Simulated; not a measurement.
## CdIn₂O₄: band-structure calculation (part 2 of 2)

CdIn₂O₄ (Fd-3m, 14 atoms in the cell); DFT, HSE06, plane waves, PAW, no spin polarisation; cutoff 420 eV, 4×4×4 k-mesh, fixed occupations. The structure derives from a Materials Project entry. The geometry comes from this level: r2SCAN.

## Output, continued
```
  k-point 1: bands = ["-96.8954", "-96.8954", "-56.6602", "-56.6602", "-56.6602", "-56.6599", "-56.6599", "-56.6599", "-11.4128", "-10.8984", "-10.8389", "-10.8389", "-10.6772", "-10.4224", "-10.4224", "-10.3888", "-5.9449", "-5.9449", "-5.9141", "-5.7684", "-5.7106", "-5.6934", "-5.6934", "-5.6870", "-5.6870", "-5.5706", "-5.5706", "-5.5029", "-5.4502", "-5.4502", "-5.3774", "-5.3774", "-5.3298", "-4.8272", "-4.8272", "-4.6683", "0.5373", "0.6606", "0.6606", "0.6727", "0.7042", "0.7042", "0.8161", "0.8161", "0.9061", "0.9061", "2.5966", "2.7036", "2.7036", "2.9798", "3.1937", "3.9895", "3.9895", "5.0149", "5.2732", "5.2732", "5.6331", "5.6331", "5.7398", "6.0350", "6.7823", "6.8372", "6.8372", "6.9855", "6.9855", "7.2121", "7.2262", "7.2262", "7.3988", "7.3988", "11.0601", "14.1990", "15.0335", "15.2835", "15.2835", "15.3897", "15.8492"]
  k-point 2: bands = ["-96.8954", "-96.8954", "-56.6602", "-56.6602", "-56.6601", "-56.6599", "-56.6599", "-56.6599", "-11.2677", "-10.8729", "-10.8498", "-10.7463", "-10.7463", "-10.5336", "-10.5336", "-10.4142", "-5.9018", "-5.9018", "-5.8410", "-5.7696", "-5.6861", "-5.6507", "-5.6507", "-5.5915", "-5.5883", "-5.5883", "-5.5371", "-5.5371", "-5.4529", "-5.4529", "-5.3690", "-5.3690", "-5.3298", "-5.0659", "-5.0659", "-4.6639", "0.4379", "0.5385", "0.6569", "0.6569", "0.6835", "0.6835", "0.8457", "0.8457", "0.8767", "0.8767", "2.7622", "2.9986", "2.9986", "3.4400", "4.0094", "4.0094", "4.3131", "4.4690", "4.9961", "5.3163", "5.3163", "5.7107", "5.7107", "5.8505", "6.1266", "6.3810", "6.3810", "6.8100", "6.8100", "7.0767", "7.1454", "7.1454", "7.4379", "7.4379", "12.7529", "12.9169", "15.1834", "15.9171", "15.9542", "15.9542", "16.2548"]
  k-point 7: bands = ["-96.8954", "-96.8954", "-56.6602", "-56.6602", "-56.6600", "-56.6600", "-56.6599", "-56.6599", "-11.0604", "-11.0604", "-10.7453", "-10.7453", "-10.6104", "-10.6104", "-10.5861", "-10.5861", "-5.8098", "-5.8098", "-5.7504", "-5.7504", "-5.7195", "-5.7195", "-5.6135", "-5.6135", "-5.5620", "-5.5620", "-5.5219", "-5.5219", "-5.4877", "-5.4877", "-5.4311", "-5.4311", "-5.1833", "-5.1833", "-4.9372", "-4.9372", "0.4101", "0.4101", "0.6845", "0.6845", "0.7148", "0.7148", "0.8224", "0.8224", "0.8303", "0.8303", "2.9757", "2.9757", "3.7368", "3.7368", "4.4940", "4.4940", "4.5100", "4.5100", "4.7832", "4.7832", "4.8465", "4.8465", "5.9021", "5.9021", "6.2098", "6.2098", "6.5787", "6.5787", "6.7202", "6.7202", "6.8854", "6.8854", "7.3003", "7.3003", "14.0169", "14.0169", "14.2607", "14.2607", "16.4888", "16.4888", "17.1775"]
```

## File rho_z.tsv
```
# z_ang	rho[e/angstrom^3]
# format = dft-planar-average/11
# lattice	0.000000000	4.600364495	4.600364495
# lattice	4.600364495	0.000000000	4.600364495
# lattice	4.600364495	4.600364495	0.000000000
# sites	14
# site	48	2.300182247	2.300182247	2.300182247
# site	48	0.000000000	0.000000000	0.000000000
# site	49	5.750455619	3.450273371	3.450273371
# site	49	5.750455619	5.750455619	5.750455619
# site	49	3.450273371	5.750455619	3.450273371
# site	49	3.450273371	3.450273371	5.750455619
# site	8	7.929890009	7.929890009	7.929890009
# site	8	3.571021228	5.629707762	5.629707762
# site	8	5.629707762	5.629707762	3.571021228
# site	8	5.629707762	3.571021228	5.629707762
# site	8	5.871203476	5.871203476	7.929890009
# site	8	5.871203476	7.929890009	5.871203476
# site	8	3.571021228	3.571021228	3.571021228
# site	8	7.929890009	5.871203476	5.871203476
0.000000	7.742591e-1
0.144576	7.411749e-1
0.289151	6.857573e-1
0.433727	6.234964e-1
0.578302	5.711035e-1
0.722878	5.404314e-1
0.867453	5.369175e-1
1.012029	5.610823e-1
1.156604	6.089007e-1
1.301180	6.701361e-1
1.445755	7.289211e-1
1.590331	7.685819e-1
1.734906	7.816909e-1
1.879482	7.791751e-1
2.024057	7.830753e-1
2.168633	8.053449e-1
2.313208	8.369671e-1
2.457784	8.564753e-1
2.602359	8.432601e-1
2.746935	7.860843e-1
2.891510	6.907905e-1
3.036086	5.857573e-1
3.180661	5.128371e-1
3.325237	5.041098e-1
3.469812	5.659152e-1
3.614388	6.810680e-1
3.758963	8.164051e-1
3.903539	9.290965e-1
4.048114	9.794879e-1
4.192690	9.487495e-1
4.337265	8.484422e-1
4.481841	7.145815e-1
4.626416	5.907677e-1
4.770992	5.132856e-1
4.915567	5.039126e-1
5.060143	5.629071e-1
5.204718	6.638863e-1
5.349294	7.651127e-1
5.493869	8.332179e-1
5.638445	8.568909e-1
5.783020	8.438808e-1
5.927596	8.131149e-1
6.072171	7.869261e-1
6.216747	7.787488e-1
6.361322	7.817080e-1
```

## File v_z.tsv
```
# z_ang	v_es[eV]	v_tot[eV]
# format = dft-planar-average/11
# xc	hse06
# density_cutoff_ev	1680
# datasets	Cd=:simpson_from_first_knot:soft:fock:shift=0	In=:simpson_from_first_knot:soft:fock:shift=0	O=:simpson_from_first_knot:soft:fock:shift=0
# lattice	0.000000000	4.600364495	4.600364495
# lattice	4.600364495	0.000000000	4.600364495
# lattice	4.600364495	4.600364495	0.000000000
# sites	14
# site	48	2.300182247	2.300182247	2.300182247
# site	48	0.000000000	0.000000000	0.000000000
# site	49	5.750455619	3.450273371	3.450273371
# site	49	5.750455619	5.750455619	5.750455619
# site	49	3.450273371	5.750455619	3.450273371
# site	49	3.450273371	3.450273371	5.750455619
# site	8	7.929890009	7.929890009	7.929890009
# site	8	3.571021228	5.629707762	5.629707762
# site	8	5.629707762	5.629707762	3.571021228
# site	8	5.629707762	3.571021228	5.629707762
# site	8	5.871203476	5.871203476	7.929890009
# site	8	5.871203476	7.929890009	5.871203476
# site	8	3.571021228	3.571021228	3.571021228
# site	8	7.929890009	5.871203476	5.871203476
0.000000	8.503933e0	4.484171e-1
0.144576	8.073581e0	1.945392e-1
0.289151	7.606749e0	-9.058024e-2
0.433727	7.172930e0	-3.245828e-1
0.578302	6.806473e0	-5.974021e-1
0.722878	6.585681e0	-7.884340e-1
0.867453	6.558637e0	-8.111748e-1
1.012029	6.736050e0	-6.580612e-1
1.156604	7.070759e0	-3.919770e-1
1.301180	7.496792e0	-1.464635e-1
1.445755	7.951386e0	1.116718e-1
1.590331	8.420242e0	4.175119e-1
1.734906	8.546538e0	2.838235e-1
1.879482	8.060824e0	-5.322718e-1
2.024057	7.215361e0	-1.697757e0
2.168633	6.280364e0	-2.922777e0
2.313208	5.451250e0	-3.953015e0
2.457784	4.909856e0	-4.594364e0
2.602359	4.763879e0	-4.741667e0
2.746935	4.976346e0	-4.441482e0
2.891510	5.297168e0	-3.995591e0
3.036086	5.444702e0	-3.724561e0
3.180661	5.433816e0	-3.657498e0
3.325237	5.258656e0	-3.802538e0
3.469812	4.659506e0	-4.402319e0
3.614388	3.781869e0	-5.309421e0
3.758963	3.031738e0	-6.086697e0
3.903539	2.548514e0	-6.619426e0
4.048114	2.367440e0	-6.851529e0
4.192690	2.474916e0	-6.709897e0
4.337265	2.883951e0	-6.242986e0
4.481841	3.572599e0	-5.526118e0
4.626416	4.447921e0	-4.619672e0
4.770992	5.154442e0	-3.903726e0
4.915567	5.414855e0	-3.665696e0
5.060143	5.451211e0	-3.692928e0
5.204718	5.355558e0	-3.904596e0
5.349294	5.060057e0	-4.328219e0
5.493869	4.789458e0	-4.700708e0
5.638445	4.834507e0	-4.679827e0
5.783020	5.283074e0	-4.154960e0
5.927596	6.055311e0	-3.208308e0
6.072171	6.982487e0	-2.007833e0
6.216747	7.869678e0	-8.049909e-1
6.361322	8.478617e0	1.350304e-1
```

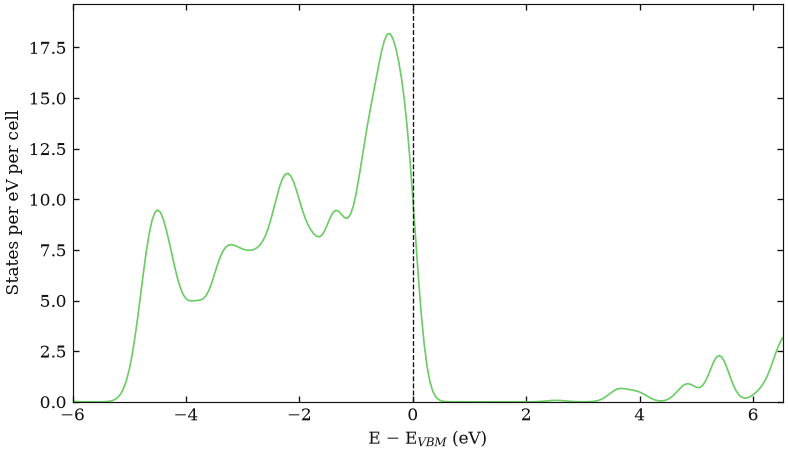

Density of states (the curve is built from the levels of the k mesh with Gaussians 0.4 eV wide, which also blur the band edges), with energies from the valence-band top. There is a gap of 2.53 eV on the k-point mesh. Small ripples come from the finite k-point mesh.

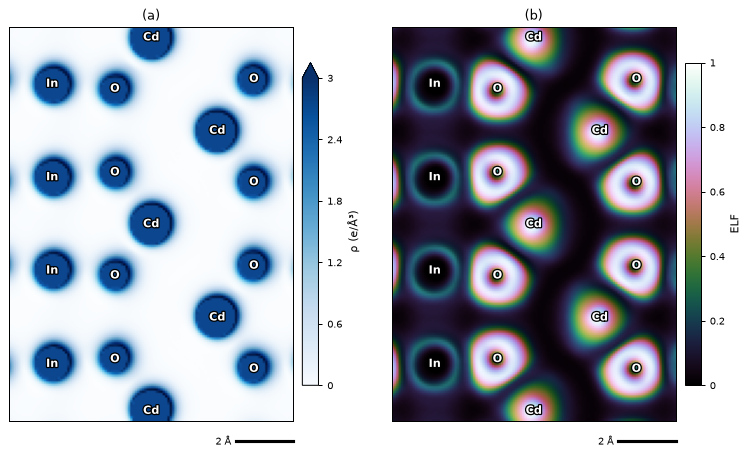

(a) valence pseudo-density; (b) electron localisation function on the (110) plane of the conventional cell. In–O (2.19 Å): the density is about 0.49 e/Å³ at the midpoint; the ELF is about 0.15 at the midpoint. Cd–O (2.20 Å): ρ at the midpoint is about 0.48 e/Å³; the ELF peaks at about 0.85 in the valence shell of O, 0.6 Å from its nucleus, and drops to about 0.10 between the two atoms. Away from the nuclei the density in this plane falls to 0.02 e/Å³ at its lowest. The strong features right at Cd lie inside the PAW spheres (semicore, d or f shells) and say nothing about bonding. The plotted fields are those of the smooth pseudo-waves, so they aren't physical inside the PAW spheres.

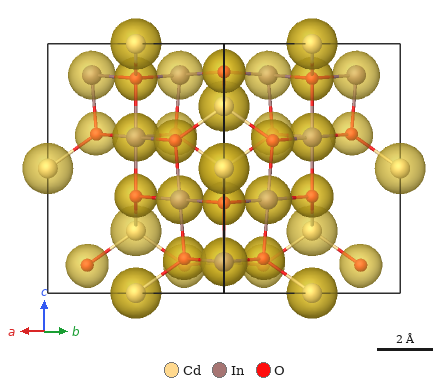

Isosurface of the valence electron density at 0.8 e/Å³ (yellow), seen along [110]. Sticks mark near contacts. The outline is the cell set on symmetry axes. At this value the density breaks into separate islands; it holds about 75 % of the electrons treated as valence (semicore included). It is pinched off along the In–O (2.19 Å) and Cd–O (2.20 Å) contacts. On the grid the lowest density along these lines, outside the cores, is 0.49 e/Å³ (In–O, 2.19 Å) and 0.47 e/Å³ (Cd–O, 2.20 Å).

The run was set up as follows.

## Input file
```yaml
crystal:
  lattice:
    - [0.0, 4.600364495, 4.600364495]
    - [4.600364495, 0.0, 4.600364495]
    - [4.600364495, 4.600364495, 0.0]
  atoms:
    - { symbol: Cd, position: [0.25, 0.25, 0.25] }
    - { symbol: Cd, position: [0.0, 0.0, 0.0] }
    - { symbol: In, position: [0.125, 0.625, 0.625] }
    - { symbol: In, position: [0.625, 0.625, 0.625] }
    - { symbol: In, position: [0.625, 0.125, 0.625] }
    - { symbol: In, position: [0.625, 0.625, 0.125] }
    - { symbol: O, position: [0.8618762728, 0.8618762728, 0.8618762728] }
    - { symbol: O, position: [0.8356288185, 0.3881237272, 0.3881237272] }
    - { symbol: O, position: [0.3881237272, 0.3881237272, 0.8356288185] }
    - { symbol: O, position: [0.3881237272, 0.8356288185, 0.3881237272] }
    - { symbol: O, position: [0.8618762728, 0.8618762728, 0.4143711815] }
    - { symbol: O, position: [0.8618762728, 0.4143711815, 0.8618762728] }
    - { symbol: O, position: [0.3881237272, 0.3881237272, 0.3881237272] }
    - { symbol: O, position: [0.4143711815, 0.8618762728, 0.8618762728] }
kpoints:
  mp_grid: { grid: [4, 4, 4] }
  band_path:
    path:
      - [0.0, 0.0, 0.0]
      - [0.5, 0.0, 0.5]
      - [0.625, 0.25, 0.625]
      - [0.375, 0.375, 0.75]
      - [0.5, 0.5, 0.5]
      - [0.5, 0.25, 0.75]
      - [0.0, 0.0, 0.5]
    npoints: 1
hamiltonian:
  xc: hse06
scf:
  occupations: { method: fixed }
  n_extra_bands: 7
output:
  forces: true
  stress: true
  eigenvalues: true
  write_density: true
  write_potential: true
  elf: true
  volumetric_format: npy
```

## Summary

| quantity | value |
| --- | --- |
| outcome | converged |
| space group (tolerance 0.01 Å) | Fd-3m (227) |
| electrons treated | 140 |
| free energy | −43461.5340 eV |
| Fermi energy | 7.438 eV |
| gap on the k-point mesh | 2.53 eV |
| pressure | −0.62 GPa |
| largest force (length of the vector) | 0.070 eV/Å |
| hardware | 1 × NVIDIA H100 80GB HBM3, 2 threads of AMD EPYC (Zen 3), 144 GiB of memory available, shared host |
| wall time | 1.8 min (CPU time 3.4 min) |
| peak memory | 4.1 GiB |

The program warns: the exchange loop's threshold is looser than advised for the stress; the SCF threshold is looser than advised for the printed stress.
